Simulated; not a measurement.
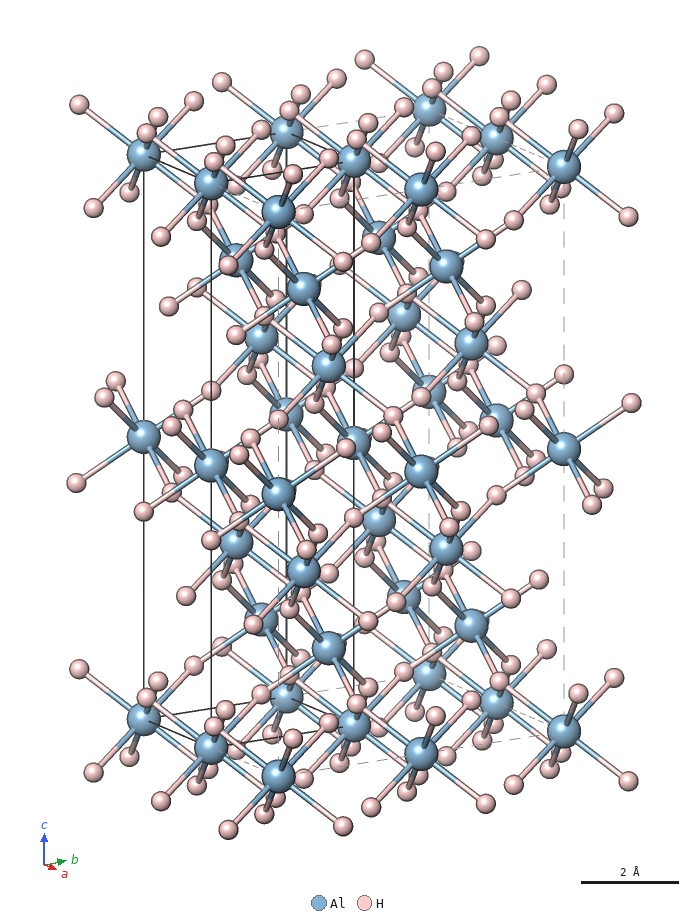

Crystal structure, ball-and-stick style, seen slightly off an axis. The conventional unit cell (solid box) is repeated to 2×2×1 cells. Some neighbours outside the box are added.

The cell is given by a = 4.43 Å, b = 4.43 Å, c = 11.77 Å, α = 90.00°, β = 90.00°, γ = 120.00°.

Bonding distances used: Al–H up to 2.08 Å (cut-off distances).

The composition is AlH3.

**What kind of lattice is this?**

Rhombohedral (trigonal R) lattice; the crystal system is trigonal.

**Which atoms are bonded to Al?**

Six H in an octahedral arrangement at about 1.7 Å.

**What are the neighbours of H?**

Each H has two Al in a bent arrangement at about 1.7 Å.

**Describe the bonded network.**

The bonds build a three-dimensional framework.

The model was built from a structure as deposited in the Crystallography Open Database. Earlier steps of the study may have refined or changed the cell and positions. It was the input of a calculation with the program.

The PBEsol single point behind this (8 atoms in its input) took 0.65 s (wall time) on 4 threads (processor not recorded). Launch command: `dft run input.yaml --threads 4 --pin off --max-ram 5120MiB --backend cpu --events-out ev --progress --plain --runs-dir out`. The program was a development build.
